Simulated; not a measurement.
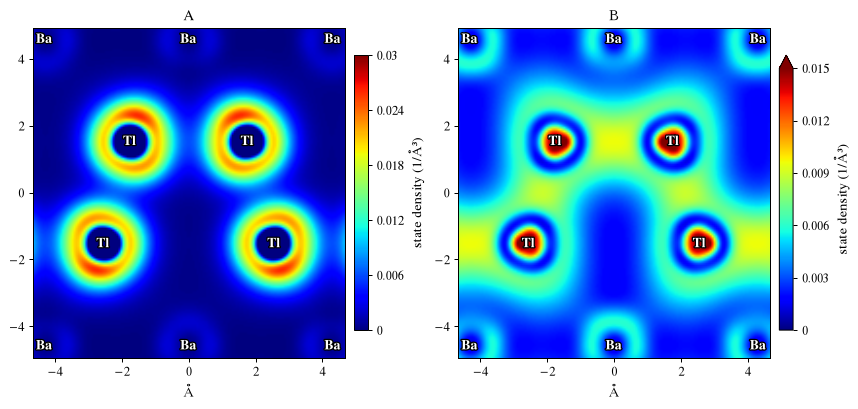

BaTl2: densities of the states in two energy windows, on the (110) plane of the conventional cell.

Space group P6_3/mmc. Spin-orbit coupling, left out here, splits and shifts the levels of such heavy elements, by tenths of an eV up to several eV. The cell comes from a database of computed structures, not from a measurement.

These are results of an electronic-structure code, DFT PBE, scalar-relativistic, plane waves, PAW, not measurements.

The plotted fields are those of the smooth pseudo-waves, so they aren't physical inside the PAW spheres.

Q: The windows, about the Fermi level, are −5.7 to −2.8 eV and −1.2 to 0.0 eV. Which panel shows which?

A: Panel A: −5.7 to −2.8 eV, the middle third of the occupied valence band, mainly Tl 6s (70 %) and Tl 6p (25 %).
Panel B: −1.2 to 0.0 eV, the filled states just under the Fermi level, mainly Tl 6p (95 %).
The characters are Löwdin shares on a minimal set of atomic orbitals. At the bottom of an sp band the diffuse p orbitals of such a set take a share of s-like charge between the atoms, so the p share there is overstated.

Run times: of two timed runs behind this (inputs of 6 atoms), the shorter took 29 s of wall time and the longer 40 s, on 2 threads of Arm Neoverse N1. Launch command: `dft run input.yaml --threads 2 --pin off --max-ram 4096MiB --backend cpu --events-out ev --progress --plain --runs-dir out`. The hosts were shared, so the times are rough. The program was a development build.
